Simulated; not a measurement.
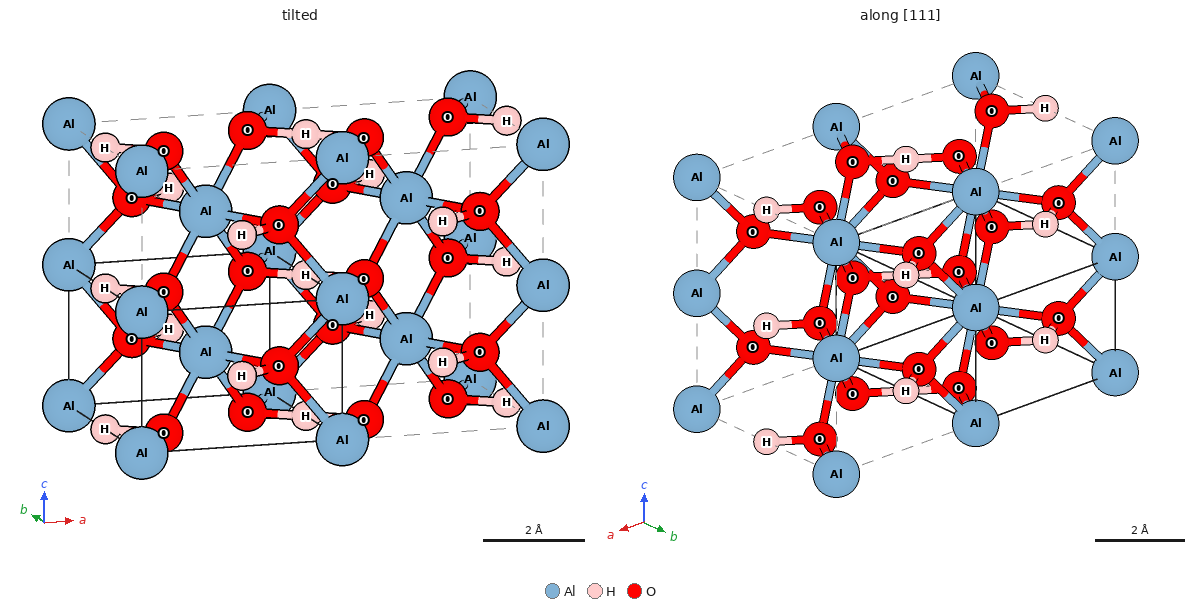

Crystal structure, ball-and-stick style, seen slightly off an axis and along [111]. The structure is repeated 2×1×2 times; solid lines mark one conventional unit cell.

Describe the crystal.

The structure is one of AlHO2. The structure has Pnnm (No. 58) symmetry and a primitive orthorhombic lattice. The cell holds 8 atoms (2 Al, 2 H, 4 O), Z = 2. Coordination numbers (contacts within bonding distance): Al 6, H 2 and O 4.

Its origin is a structure listed in the Materials Project. The structure drawn was relaxed with DFT, PBE, plane waves, PAW.

The PBE relaxation behind this (8 atoms in its input) took 13 s (wall time) on 4 threads of AMD EPYC (Zen 3), with a peak memory of 0.45 GiB. The host was shared with other jobs. The program was a development build.
